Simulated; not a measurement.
Consider ReW11S24 (cell with a defect).

Input file:

```
crystal:
  lattice:
    - [9.4791500756, -5.4727898478, 0.0]
    - [0.0, 10.9455796956, 0.0]
    - [0.0, 0.0, 16.9394672175]
  atoms:
    - { symbol: Re, position: [0.0035843644, 0.1639537978, 0.0055702396], spin: 2.0 }
    - { symbol: W, position: [0.5, 0.1666666667, 0.0] }
    - { symbol: W, position: [0.3333333333, 0.3333333333, 0.0] }
    - { symbol: W, position: [0.1666666667, 0.5, 0.0] }
    - { symbol: W, position: [0.0, 0.6666666667, 0.0] }
    - { symbol: W, position: [0.8333333333, 0.3333333333, 0.0] }
    - { symbol: W, position: [0.6666666667, 0.5, 0.0] }
    - { symbol: W, position: [0.5, 0.6666666667, 0.0] }
    - { symbol: W, position: [0.3333333333, 0.8333333333, 0.0] }
    - { symbol: W, position: [0.1666666667, 0.0, 0.0] }
    - { symbol: W, position: [0.8333333333, 0.8333333333, 0.0] }
    - { symbol: W, position: [0.6666666667, 0.0, 0.0] }
    - { symbol: S, position: [0.1522765377, 0.163138551, 0.904646128] }
    - { symbol: S, position: [0.6666666667, 0.1666666667, 0.9069626206] }
    - { symbol: S, position: [0.5, 0.3333333333, 0.9069626206] }
    - { symbol: S, position: [0.3333333333, 0.5, 0.9069626206] }
    - { symbol: S, position: [0.1666666667, 0.6666666667, 0.9069626206] }
    - { symbol: S, position: [0.0011410127, 0.337871094, 0.9066638497] }
    - { symbol: S, position: [0.8333333333, 0.5, 0.9069626206] }
    - { symbol: S, position: [0.6666666667, 0.6666666667, 0.9069626206] }
    - { symbol: S, position: [0.5, 0.8333333333, 0.9069626206] }
    - { symbol: S, position: [0.3333333333, 0.0, 0.9069626206] }
    - { symbol: S, position: [0.0, 0.8333333333, 0.9069626206] }
    - { symbol: S, position: [0.8286243577, 0.0057299006, 0.9032398838] }
    - { symbol: S, position: [0.1725965787, 0.1729768955, 0.0939349606] }
    - { symbol: S, position: [0.6666666667, 0.1666666667, 0.0930373794] }
    - { symbol: S, position: [0.5, 0.3333333333, 0.0930373794] }
    - { symbol: S, position: [0.3333333333, 0.5, 0.0930373794] }
    - { symbol: S, position: [0.1666666667, 0.6666666667, 0.0930373794] }
    - { symbol: S, position: [-0.0019575017, 0.3258371961, 0.0916951675] }
    - { symbol: S, position: [0.8333333333, 0.5, 0.0930373794] }
    - { symbol: S, position: [0.6666666667, 0.6666666667, 0.0930373794] }
    - { symbol: S, position: [0.5, 0.8333333333, 0.0930373794] }
    - { symbol: S, position: [0.3333333333, 0.0, 0.0930373794] }
    - { symbol: S, position: [0.0, 0.8333333333, 0.0930373794] }
    - { symbol: S, position: [0.8363524644, -0.0058112404, 0.0929430055] }
  host:
    lattice:
      - [3.1597166919, 0.0, 0.0]
      - [-1.5798583459, 2.7363949239, 0.0]
      - [0.0, 0.0, 16.9394672175]
    atoms:
      - { symbol: W, position: [0.3333333333, 0.6666666667, 0.0] }
      - { symbol: S, position: [0.6666666667, 0.3333333333, 0.9069626206] }
      - { symbol: S, position: [0.6666666667, 0.3333333333, 0.0930373794] }
basis:
  ecutwfc: 420
  xc_grid: 2
kpoints:
  mp_grid: { grid: [2, 2, 2], shift: [0.0, 0.0, 0.0] }
hamiltonian:
  xc: pbe
  dispersion: d3bj
scf:
  occupations: { method: gaussian, width: 0.01 }
output:
  forces: true
  stress: false
  eigenvalues: true
  populations: true
  charged_corrections:
    defect_position: [0.0, 0.16666667, 0.0]
    epsilon: [[5.6102, 0.0, 0.0], [0.0, 5.6102, 0.0], [0.0, 0.0, 1.4325]]
  write_density: true
  write_potential: true
  elf: true
  volumetric_format: npy
magnetization:
  spin_polarized: true
relax:
  adjacent_minimum: "off"
  f_tol: 0.025
  max_steps: 45
```

Run with:

```sh
dft run input.yaml --threads 4 --pin off --max-ram 10240MiB --backend cpu --events-out ev --progress --plain --runs-dir out
```

The fields are those of the run's last geometry, not of the input's.

The program warned that a starting moment wasn't kept; spin-polarised, but the moments vanished.

The calculation used DFT PBE+D3(BJ), scalar-relativistic, plane waves, PAW.

### What can the converged valence pseudo-density and electron localisation function tell about the bonding?

Re–S (2.39 Å): the density is about 0.66 e/Å³ at the midpoint; the ELF peaks at about 0.85 in the valence shell of S, 0.8 Å from its nucleus, and is about 0.50 at the midpoint.
W–S (2.41 Å): ρ at the midpoint is about 0.63 e/Å³; the ELF peaks at about 0.85 in the valence shell of S, 0.8 Å from its nucleus, and is about 0.50 at the midpoint.

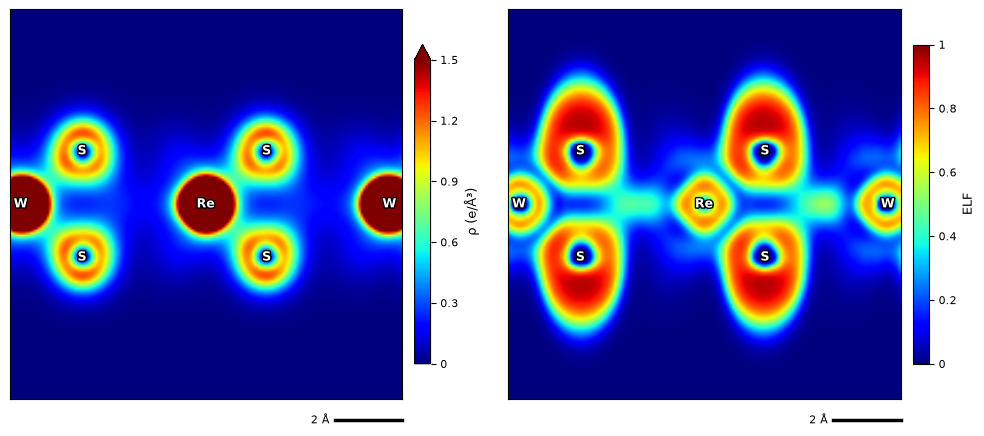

Computed valence pseudo-density and electron localisation function on the (010) plane of the calculation cell, a cut from vacuum to vacuum, in this order. 

The density is the valence pseudo-density of a PAW calculation; it isn't the true density close to the nuclei.

Cost: the PBE+D3(BJ) relaxation behind this (36 atoms in its input) took 22 min (wall time) on 4 threads of Arm Neoverse V2, with a peak memory of 8.2 GiB. The machine was shared, so the time is rough. The program was a development build.
